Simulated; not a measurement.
## Sn32HO31: single-point calculation (part 2 of 2)

Continued. System: Sn32HO31 (defect cell, 64 atoms in the cell). Method: DFT PBE, scalar-relativistic, plane waves, PAW, spin-polarised; cutoff 420 eV, 1×1×1 k-mesh, Gaussian smearing of 0.05 eV, collinear spins. The structure derives from an entry of the Crystallography Open Database.

Output, continued
```
--- Forces (eV/Å), atoms counted from 1 ---
  atom   1  Sn    -0.00018773    -0.00276664    -0.01056252
  atom   2  Sn    -0.02242094     0.00071046     0.00129001
  atom   3  Sn    -0.00065631     0.00509691    -0.01485829
  atom   4  Sn     0.00350996    -0.00255017    -0.01015643
  atom   5  Sn     0.00915356     0.00268224    -0.00136131
  atom   6  Sn     0.00505182     0.00232985    -0.01154457
  atom   7  Sn    -0.00237609    -0.00266732    -0.00176940
  atom   8  Sn    -0.00142711     0.00260579    -0.00518887
  atom   9  Sn     0.00217112    -0.00582014    -0.00654321
  atom  10  Sn    -0.00694096     0.00251097    -0.00195477
  atom  11  Sn    -0.00679790     0.00173156    -0.00463142
  atom  12  Sn     0.00298935     0.00092571    -0.00072299
  atom  13  Sn    -0.00213086     0.00172620    -0.01113383
  atom  14  Sn    -0.00320258     0.00155771    -0.00576506
  atom  15  Sn     0.02788513     0.00072728    -0.00451413
  atom  16  Sn    -0.00170517    -0.00324461    -0.00646911
  atom  17  Sn     0.00358439     0.00106574     0.00906756
  atom  18  Sn    -0.00045579     0.00123959    -0.00089840
  atom  19  Sn    -0.00439220     0.00650427     0.00783332
  atom  20  Sn    -0.00273414    -0.00507184     0.00342936
  atom  21  Sn    -0.00105597     0.00936932     0.01373560
  atom  22  Sn     0.00580094     0.00454993     0.00673015
  atom  23  Sn    -0.00224814    -0.00333511    -0.00168316
  atom  24  Sn     0.00143317    -0.00796056     0.00391628
  atom  25  Sn    -0.00069626    -0.00357474     0.00691350
  atom  26  Sn    -0.00360532     0.00445857     0.00267929
  atom  27  Sn     0.00069764     0.00623122    -0.00095438
  atom  28  Sn    -0.00557381    -0.00607378     0.01699075
  atom  29  Sn     0.00500532     0.00212490     0.00548030
  atom  30  Sn     0.00211559    -0.00354090     0.01052492
  atom  31  Sn    -0.00005946    -0.00199273     0.00849010
  atom  32  Sn     0.00055455    -0.00284919     0.00619873
  atom  33  H     -0.00525362    -0.00270431    -0.02334428
  atom  34  O      0.00368872    -0.00530088     0.01248809
  atom  35  O      0.00250259    -0.00083045     0.01223840
  atom  36  O     -0.00117829     0.00050087    -0.00722356
  atom  37  O     -0.00068178    -0.00407552    -0.02125848
  atom  38  O     -0.00149964    -0.00170216    -0.00596624
  atom  39  O     -0.00605725     0.00193307     0.01572826
  atom  40  O     -0.01749074    -0.00326085     0.01124838
  atom  41  O     -0.00191615     0.00276922     0.01259686
  atom  42  O     -0.00122608    -0.02224474     0.00796383
  atom  43  O      0.00112073    -0.00300753    -0.01917528
  atom  44  O     -0.00034435    -0.00172010    -0.00556025
  atom  45  O     -0.00244340    -0.00100168    -0.00607168
  atom  46  O      0.00340464     0.02463324     0.00460179
  atom  47  O      0.01705776     0.00294460     0.00961947
  atom  48  O     -0.00064800    -0.00141741    -0.02388159
  atom  49  O     -0.00433869     0.02061743     0.00504397
  atom  50  O      0.00370267    -0.00050979    -0.00286918
  atom  51  O      0.00118869    -0.00379503     0.00925381
  atom  52  O     -0.00117982    -0.01951711     0.01026909
  atom  53  O     -0.00287127     0.00023209     0.00702279
  atom  54  O      0.00343446     0.02079211     0.00360884
  atom  55  O      0.00672025    -0.01684424    -0.00079913
  atom  56  O     -0.00060078     0.00124247    -0.00441880
  atom  57  O     -0.00368948    -0.00220806    -0.00438056
  atom  58  O     -0.00122916     0.00209929     0.00130818
  atom  59  O     -0.00321845    -0.00256461    -0.00281859
  atom  60  O      0.00092463     0.00126092    -0.00107348
  atom  61  O      0.00241097     0.00372762    -0.00059141
  atom  62  O      0.00267059    -0.00371275     0.00013313
  atom  63  O      0.00060555     0.00636434    -0.00393581
  atom  64  O      0.00514885     0.00059966     0.00767678
  max |Σ_I F_I| component: 1.39e-6 eV/Å
--- Band table (eV) ---
  k-point 0 ↑: bands = ["-12.0693", "-12.0591", "-12.0313", "-12.0190", "-12.0182", "-11.9990", "-11.9910", "-11.9838", "-11.9805", "-11.9784", ... 131 levels left out ..., "-11.5152", "-11.5133", "-11.5113", "-11.5091", "-11.5052", "-11.5051", "-11.5048", "-11.5038", "-11.5036", "-11.5030", "-11.5027", "-11.4949", "-11.4948", "-11.4917", "-11.4910", "-11.4895", "-11.4882", "-11.4838", "-11.4790", "-10.1249", "-10.0512", "-9.3925", "-9.3385", "-9.3173", "-9.3014", "-9.2939", "-9.2660", "-9.2589", "-9.1327",
      "-8.8038", "-8.7120", "-8.7112", "-8.7015", "-8.6844", "-8.6825", "-8.6818", "-8.6057", "-8.4660", "-8.4325", "-8.4174", "-8.2844", "-8.0869", "-8.0725", "-8.0639", "-8.0298", "-8.0165", "-8.0096", "-8.0089", "-7.6796", "-7.5626", "0.6324", "1.0622", "1.0644", "1.2041", "1.2273", "1.2780", "1.4350", "1.4447", "1.4556", "1.4776", "1.4983", "1.5634", "1.5808", "1.7004", "2.3029", "2.3108", "2.3450", "2.3791", "2.4025",
      "2.5143", "2.5659", "2.5662", "2.6372", "2.8124", "2.8343", "2.8345", "2.8406", "2.8843", "2.9587", "2.9627", "2.9914", "3.6021", "3.6635", "3.6864", "3.6877", "3.6950", "3.7421", "3.7619", "3.7834", "3.9108", "3.9265", "4.1722", "4.1825", "4.1876", "4.3745", "4.4007", "4.6467", "4.6532", "4.6536", "4.8659", "4.8789", "4.8892", "4.9972", "5.0379", "5.0675", "5.1949", "5.2086", "5.2278", "5.2542",
      "5.2791", "5.2899", "5.2934", "5.3141", "5.3231", "5.3352", "5.3484", "5.3501", "5.3724", "5.4226", "5.4314", "5.4916", "5.5765", "5.5836", "5.5887", "5.5939", "5.6486", "5.8981", "6.0593", "6.1242", "6.3033", "6.4813", "6.5882", "6.5914", "6.6303", "6.6479", "6.6557", "6.6593", "6.6845", "6.7022", "6.8752", "6.8955", "6.9608", "6.9888", "7.0124", "7.0955", "7.0978", "7.1038", "7.1804", "7.2096",
      "7.2134", "7.2620", "7.3080", "7.3136", "7.3146", "7.3287", "7.4345", "7.4671", "7.4815", "7.5897", "7.5920", "7.6963", "7.9269", "7.9368", "8.0475", "8.0904", "8.0996", "8.1002", "8.5863", "8.6213", "8.6300", "8.6348", "8.6521", "8.7042", "8.7071", "8.7187", "9.6548", "9.7442", "10.2359", "11.0547", "11.5229", "11.5517", "11.8559", "11.8652", "11.8902", "11.8922", "11.9189", "11.9371", "12.0267", "12.0358",
      "12.0440", "12.1518", "12.2012", "12.2451", "12.3072", "12.3154", "12.3349", "12.3369", "12.3494", "12.3646", "12.3869"]
  k-point 0 ↓: bands = ["-12.0677", "-12.0576", "-12.0280", "-12.0164", "-12.0156", "-11.9973", "-11.9889", "-11.9810", "-11.9784", "-11.9761", ... 131 levels left out ..., "-11.5136", "-11.5123", "-11.5105", "-11.5056", "-11.5043", "-11.5037", "-11.5026", "-11.5026", "-11.5017", "-11.5016", "-11.5014", "-11.4938", "-11.4934", "-11.4899", "-11.4890", "-11.4879", "-11.4873", "-11.4828", "-11.4782", "-10.1238", "-10.0505", "-9.3917", "-9.3371", "-9.3163", "-9.3004", "-9.2928", "-9.2649", "-9.2581", "-9.1318",
      "-8.8055", "-8.7083", "-8.7075", "-8.7030", "-8.6864", "-8.6792", "-8.6786", "-8.6079", "-8.4615", "-8.4348", "-8.4136", "-8.2848", "-8.0863", "-8.0722", "-8.0634", "-8.0289", "-8.0162", "-8.0094", "-8.0086", "-7.6798", "-7.5627", "0.6592", "1.0680", "1.0701", "1.2093", "1.2328", "1.2904", "1.4480", "1.4579", "1.4686", "1.4910", "1.5118", "1.5762", "1.5951", "1.7089", "2.3206", "2.3270", "2.3696", "2.3873", "2.4101",
      "2.5284", "2.5746", "2.5801", "2.6471", "2.8238", "2.8465", "2.8469", "2.8529", "2.8960", "2.9695", "2.9991", "3.0024", "3.6135", "3.6714", "3.6947", "3.6956", "3.7028", "3.7485", "3.7685", "3.7922", "3.9145", "3.9303", "4.1780", "4.1886", "4.1903", "4.3996", "4.4066", "4.6565", "4.6593", "4.6666", "4.8664", "4.8779", "4.9020", "5.0085", "5.0497", "5.0700", "5.2028", "5.2144", "5.2342", "5.2618",
      "5.2860", "5.2917", "5.2968", "5.3197", "5.3289", "5.3361", "5.3537", "5.3554", "5.3785", "5.4257", "5.4353", "5.4948", "5.5801", "5.5866", "5.5922", "5.5973", "5.6520", "5.9035", "6.0671", "6.1326", "6.3110", "6.4833", "6.6052", "6.6073", "6.6499", "6.6649", "6.6741", "6.6807", "6.7059", "6.7215", "6.8804", "6.9010", "6.9644", "6.9971", "7.0250", "7.1053", "7.1410", "7.1437", "7.1960", "7.2168",
      "7.2233", "7.2627", "7.3087", "7.3154", "7.3155", "7.3304", "7.4464", "7.4680", "7.4822", "7.5904", "7.5926", "7.7133", "7.9452", "7.9554", "8.0585", "8.1010", "8.1177", "8.1182", "8.6017", "8.6367", "8.6457", "8.6516", "8.6677", "8.7198", "8.7230", "8.7346", "9.6592", "9.8717", "10.2408", "11.0801", "11.5527", "11.5880", "11.8725", "11.9159", "11.9449", "11.9469", "11.9723", "11.9846", "12.0551", "12.0822",
      "12.1163", "12.1932", "12.2173", "12.2858", "12.3363", "12.3498", "12.3657", "12.3670", "12.3860", "12.3988", "12.4028"]
--- Löwdin populations: 64 sites ---
  site symbol       q [e]    m [muB]
     0     Sn     13.1799     0.0249
     1     Sn     13.2654     0.0267
     2     Sn     13.1800     0.0248
     3     Sn     13.1995     0.0245
     4     Sn     13.1880     0.0217
     5     Sn     13.1813     0.0267
     6     Sn     13.1890     0.0260
     7     Sn     13.1988     0.0244
     8     Sn     13.1988     0.0245
     9     Sn     13.1880     0.0219
    10     Sn     13.1811     0.0268
    11     Sn     13.1889     0.0261
    12     Sn     13.1995     0.0248
    13     Sn     13.1791     0.0267
    14     Sn     13.2654     0.0267
    15     Sn     13.1790     0.0266
    16     Sn     13.1770     0.0245
    17     Sn     13.1764     0.0245
    18     Sn     13.1962     0.0247
    19     Sn     13.1960     0.0246
    20     Sn     13.2695     0.0249
    21     Sn     13.1910     0.0266
    22     Sn     13.1980     0.0287
    23     Sn     13.1930     0.0228
    24     Sn     13.1909     0.0267
    25     Sn     13.1982     0.0287
    26     Sn     13.1929     0.0226
    27     Sn     13.2694     0.0249
    28     Sn     13.1962     0.0246
    29     Sn     13.1962     0.0247
    30     Sn     13.1770     0.0250
    31     Sn     13.1770     0.0249
    32      H      1.1950    -0.0002
    33      O      6.7536    -0.0019
    34      O      6.7544    -0.0018
    35      O      6.7473    -0.0020
    36      O      6.7454    -0.0012
    37      O      6.7473    -0.0020
    38      O      6.7544    -0.0018
    39      O      6.7477    -0.0019
    40      O      6.7537    -0.0019
    41      O      6.7448    -0.0016
    42      O      6.7527    -0.0018
    43      O      6.7489    -0.0023
    44      O      6.7524    -0.0020
    45      O      6.7447    -0.0017
    46      O      6.7477    -0.0019
    47      O      6.7457    -0.0013
    48      O      6.7487     0.0053
    49      O      6.7516     0.0050
    50      O      6.7529     0.0056
    51      O      6.7488     0.0051
    52      O      6.7529     0.0056
    53      O      6.7487     0.0050
    54      O      6.7486     0.0053
    55      O      6.7516     0.0050
    56      O      6.7526     0.0053
    57      O      6.7529     0.0056
    58      O      6.7516     0.0052
    59      O      6.7526     0.0054
    60      O      6.7516     0.0052
    61      O      6.7526     0.0054
    62      O      6.7525     0.0053
    63      O      6.7528     0.0056
  spilling = 0.003441 (of n_electrons = 635.000000)
--- Band densities, each state counted as filled ---
  window                                       electrons  max residual (eV)  cut levels
  e_range: [-0.25, 0.25]             2.000000 + 2.000000             1.8e-6           0
  e_range: [-1.2, 0]                 9.000000 + 8.000000             1.8e-6           0
  e_range: [0, 1.2]                  1.000000 + 2.000000             1.8e-6           0
  e_range: [-0.18, 0.09]             2.000000 + 2.000000             1.8e-6           0
  e_range: [0.4, 0.46]               1.000000 + 1.000000             1.4e-6           0
  e_range: [-1.25, -1.04]            8.000000 + 8.000000             8.4e-7           0
  e_range: [1.22, 1.3]               1.000000 + 1.000000             1.4e-6           0
```

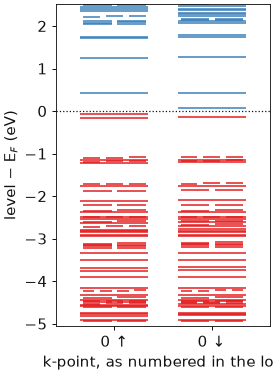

*Kohn–Sham levels near the Fermi level (dotted) at the few k-points that the log prints; levels within 0.02 eV of each other stand side by side.*

Among these points the highest filled and lowest empty levels are 0.13 eV apart, which is the gap on the mesh.

Results in brief

- outcome: converged
- electrons treated: 635
- free energy: −210381.0064 eV
- Fermi energy: 9.808 eV
- gap on the k-point mesh: 0.13 eV
- net moment of the cell: 0.93 μB
- integrated absolute moment: 1.09 μB
- largest force (length of the vector): 0.028 eV/Å
- wall time: 52 s (CPU time 5.9 min)
- peak memory: 3.6 GiB

The program warns: no lower state was ruled out. The mesh needn't hold the band edges, so the true gap of this method can differ. The k-point mesh may be coarse for a cell of this size, so the results may not be converged.

Hardware: 8 threads of Arm Neoverse N1. The host was shared, and the program was a development build.
